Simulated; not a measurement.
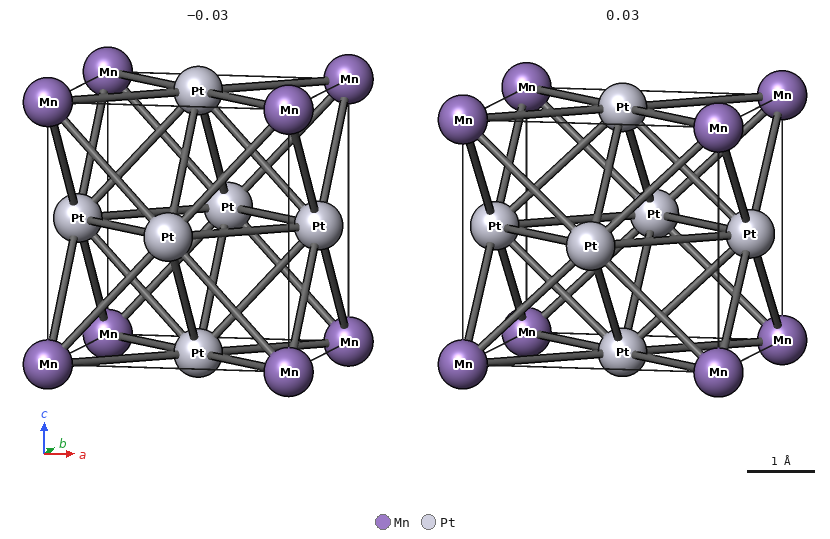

A crystal of MnPt$_{3}$ (set up in Pm-3m), under biaxial strain in the a–b plane (c relaxed, atoms fixed by symmetry), with energies (extrapolated to zero smearing) counted from the relaxed crystal, which is the row at zero. The picture shows the first and the last member. The picture is a ball-and-stick view of the cell of the calculation, seen slightly off an axis.

Computed with an electronic-structure code: DFT PBEsol, scalar-relativistic, plane waves, PAW. Set-up: plane-wave cutoff 420 eV; k-point mesh 14 × 14 × 14; occupations gaussian; smearing width 0.1 eV; collinear spin; force threshold 0.008 eV/Å.

```tsv
strain	energy (meV/atom)	a (Å)	c (Å)
−0.03	30.66	3.757	4.005
−0.02	13.14	3.796	3.960
−0.01	3.15	3.834	3.916
0.0	0.00	3.873	3.873
0.01	2.82	3.912	3.829
0.02	?	?	?
0.03	22.64	3.989	3.739
```

> Fill in the missing row.

A parabola through three neighbouring rows (0.0, 0.01, 0.03) gives, with Lagrange weights, (−0.3333)(0.00) + (1.0000)(2.82) + (0.3333)(22.64) = 10.37 meV/atom. The calculation gives 10.62 meV/atom (a = 3.951 Å, c = 3.784 Å). The estimate is 0.25 meV/atom too low. From the first member to the last: Mn–Pt 2.657 → 2.821 Å, Pt–Pt 2.657 → 2.821 Å, Mn–Pt 2.746 → 2.734 Å.

The whole series:

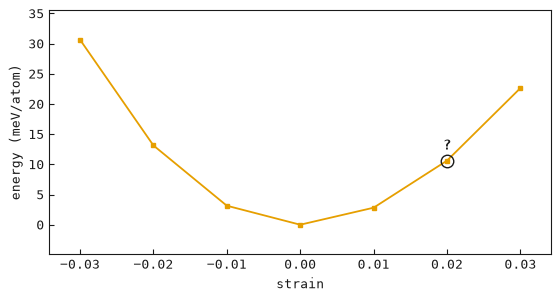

The cells carry a magnetic moment (4.1 to 4.2 μB per cell, summed over the sites, first to last member); only the order that this cell allows was tried.

Wall time of the runs with 4 atoms in the input, where recorded: PBEsol single point, 17 s; PBEsol cell relaxation (6 runs), 2.5 to 3 min each. They ran on one thread of AMD EPYC 9R45 (Zen 5). Launch command: `dft run input.yaml --threads 1 --pin off --max-ram 2560MiB --backend cpu --events-out ev --progress --plain --runs-dir out`. Each time covers all that its run computed. The hosts were shared with other jobs. The program was a development build.
